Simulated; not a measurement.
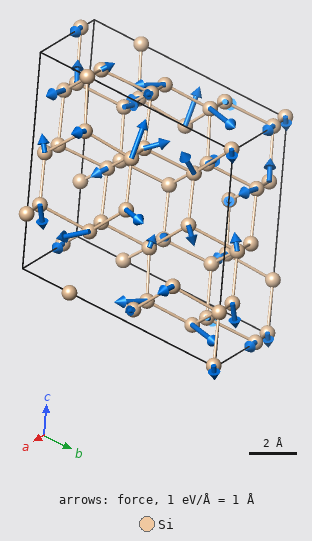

Starting geometry of crystalline Si (set up in P1) with the computed forces as blue arrows. The picture is a ball-and-stick view of the cell of the calculation, seen slightly off an axis.

All numbers below come from DFT PBE, scalar-relativistic, plane waves, PAW.

Input file:
```yaml
crystal:
  lattice:
    - [-5.4700936619, 5.4700936619, -5.4700936619]
    - [-5.4700936619, -5.4700936619, 5.4700936619]
    - [5.4700936619, 5.4700936619, 5.4700936619]
  atoms:
    - { symbol: Si, position: [0.0017508897, -0.0020798666, 0.2521300716] }
    - { symbol: Si, position: [0.7556337874, 0.2554920852, 0.2513443606] }
    - { symbol: Si, position: [0.7533166975, 0.0002448807, 0.4989396363] }
    - { symbol: Si, position: [0.4973085992, 0.4949252269, 0.2464104859] }
    - { symbol: Si, position: [0.496066084, 0.2525603211, 0.5032101912] }
    - { symbol: Si, position: [0.4963505152, 0.0049733864, 0.751432027] }
    - { symbol: Si, position: [0.2456183375, 0.7472299092, 0.2488648026] }
    - { symbol: Si, position: [0.2511140613, 0.5045892299, 0.5038934035] }
    - { symbol: Si, position: [0.2553529459, 0.2491056407, 0.7485728539] }
    - { symbol: Si, position: [0.24598628, -0.0014087523, 0.0007524759] }
    - { symbol: Si, position: [0.006913071, 0.7489967556, 0.5097609704] }
    - { symbol: Si, position: [-0.001432939, 0.4965640148, 0.7354220824] }
    - { symbol: Si, position: [0.0049185403, 0.2449776237, -4.62166e-05] }
    - { symbol: Si, position: [0.7421889815, 0.7493446508, 0.7432804494] }
    - { symbol: Si, position: [0.7565928171, 0.5074252716, 0.0049622902] }
    - { symbol: Si, position: [0.4888389056, 0.7383603617, -0.0009546163] }
    - { symbol: Si, position: [0.7517550305, 0.7456256497, 0.5030614381] }
    - { symbol: Si, position: [0.5007838551, 0.0001972057, 0.495784018] }
    - { symbol: Si, position: [0.5053941259, 0.7522253278, 0.7536254156] }
    - { symbol: Si, position: [0.2516011717, 0.2524434745, 0.5015462116] }
    - { symbol: Si, position: [0.2525938567, 0.002997851, 0.7467519395] }
    - { symbol: Si, position: [0.2606369697, 0.7504230233, 0.0026491197] }
    - { symbol: Si, position: [-0.0088285444, 0.4898053466, 0.4936547197] }
    - { symbol: Si, position: [-0.001177716, 0.2541386632, 0.7512368547] }
    - { symbol: Si, position: [5.63891e-05, -0.0077054467, 0.0036704267] }
    - { symbol: Si, position: [-0.0026075449, 0.7555242011, 0.2616303079] }
    - { symbol: Si, position: [0.7468457916, 0.4915243386, 0.7418120744] }
    - { symbol: Si, position: [0.7523145577, 0.2472633286, -0.0052614049] }
    - { symbol: Si, position: [0.7573575267, -0.0016080096, 0.2573216029] }
    - { symbol: Si, position: [0.4980142041, 0.505469037, 0.0050091471] }
    - { symbol: Si, position: [0.4973013747, 0.2449639003, 0.2501650346] }
    - { symbol: Si, position: [0.2449854274, 0.4972723983, 0.2478908794] }
basis:
  ecutwfc: 420
  xc_grid: 2
kpoints:
  mp_grid: { grid: [2, 2, 2], shift: [0.5, 0.5, 0.5] }
hamiltonian:
  xc: pbe
scf:
  occupations: { method: gaussian, width: 0.02 }
output:
  forces: true
  stress: false
  eigenvalues: true
relax:
  adjacent_minimum: "off"
  f_tol: 0.03
  max_steps: 25
```

Command:
```bash
dft run input.yaml --threads 8 --pin off --max-ram 16384MiB --backend cpu --events-out ev --progress --plain --runs-dir out
```

Q: Is this structure relaxed? If not, where do the atoms go?

A: It isn't relaxed: the largest force vector, on Si16, is 2.43 eV/Å. The final displacements follow the starting forces only in part (cosine between the two patterns 0.83). The largest move is that of Si12, 0.13 Å roughly along +c. The cell stays as it was. Some distances before and after: Si16–Si22 2.214 → 2.367 Å, Si12–Si23 2.247 → 2.368 Å, Si16–Si29 2.486 → 2.368 Å, Si16–Si30 2.255 → 2.368 Å. Among the angles between lasting bonds that change: Si12–Si24–Si13 115.5° → 109.5°, Si26–Si15–Si27 114.9° → 109.5°, Si1–Si26–Si11 114.5° → 109.6°. The space group (tolerance 0.01 Å) goes from P1 (No. 1) to Fd-3m (No. 227). The energy falls by 1.041 eV per cell of the calculation in 2 accepted moves (3 points after the start). The largest force component goes from 2.4 to 0.016 eV/Å. 1 step only repeated the SCF at the same geometry. Cost: 9.7 s on 8 threads of Intel(R) Xeon(R) 6975P-C (Granite Rapids), on a shared host, peak memory 1.5 GiB.
